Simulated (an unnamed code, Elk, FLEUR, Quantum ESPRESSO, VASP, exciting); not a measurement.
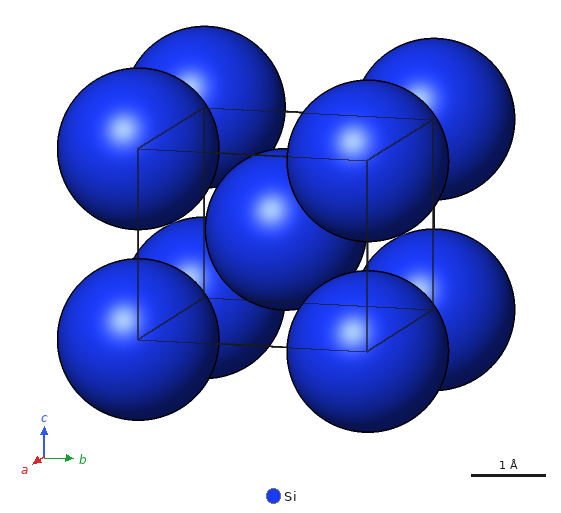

Si, space group I4/mmm (No. 139), a = 3.254 Å, b = 3.254 Å, c = 2.641 Å, α = 90.00°, β = 90.00°, γ = 90.00° (13.98 Å³/atom). Drawn in the space-filling manner and seen slightly off an axis. The parallelepiped is the conventional unit cell. The cell is a structure listed in the Materials Project. This isn't the form of Si at room conditions, which is diamond.

The cell was scaled uniformly, at fixed shape and fractional positions, in seven programs or potential sets. Alike in all runs: functional PBE; k mesh 13 × 13 × 13 on the run's cell of 1 atom; occupations fermi-dirac, width 0.05 eV; no spin polarisation; no spin-orbit coupling.

Energies from exciting (all-electron):

| volume (Å³/atom) | E − E(lowest point) (meV/atom) |
| --- | --- |
| 13.140 | 43.49 |
| 13.420 | 26.55 |
| 13.699 | 14.14 |
| 13.979 | 5.84 |
| 14.258 | 1.29 |
| 14.538 | 0.00 |
| 14.818 | 1.52 |

What equilibrium volume and bulk modulus do these points give?

Answer. V0 = 14.52 Å³/atom, B0 = 87.1 GPa and B0′ = 5.0. V0 lies 3.9 % above the volume of the cell as given.

The same fit in all programs:

| program | V0 (Å³/atom) | B0 (GPa) | B0′ |
| --- | --- | --- | --- |
| exciting (all-electron) | 14.52 | 87.1 | 5.0 |
| unnamed code (unnamed-code PAW soft_1) | 14.50 | 87.4 | 4.9 |
| Elk (all-electron) | 14.51 | 87.4 | 4.9 |
| FLEUR (all-electron) | ? | ? | ? |
| VASP (PBE potentials, release 64 Si) | 14.50 | 87.2 | 4.9 |
| Quantum ESPRESSO (SSSP 1.3 efficiency) | 14.50 | 87.6 | 4.9 |
| unnamed-code LAPW (all-electron) | 14.50 | 87.2 | 5.0 |

Estimate the row of FLEUR (all-electron).

Answer. V0 = 14.51 Å³/atom, B0 = 87.4 GPa and B0′ = 4.9. The other rows span 14.50 to 14.52 Å³/atom and 87.1 to 87.6 GPa.

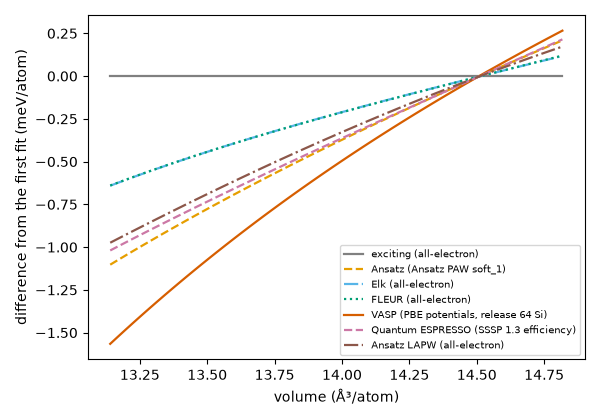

Each fitted curve, counted from its own minimum, less that of exciting (all-electron). With one functional throughout, the spread comes from potentials, basis sets and numerical settings; B0′ is uncertain by a few tenths over so narrow a range.

Caveat: the cell was scaled at fixed shape and fractional positions, which overstates the stiffness of a crystal with free parameters, most of all of layers and chains.

Wall time of the runs, where recorded: PBE equation of state in the unnamed code (2 runs), 7.1 to 30 s each on one thread. The times give a sense of scale. The hosts were shared, and the unnamed code was a development build. The version of Quantum ESPRESSO was 7.5.
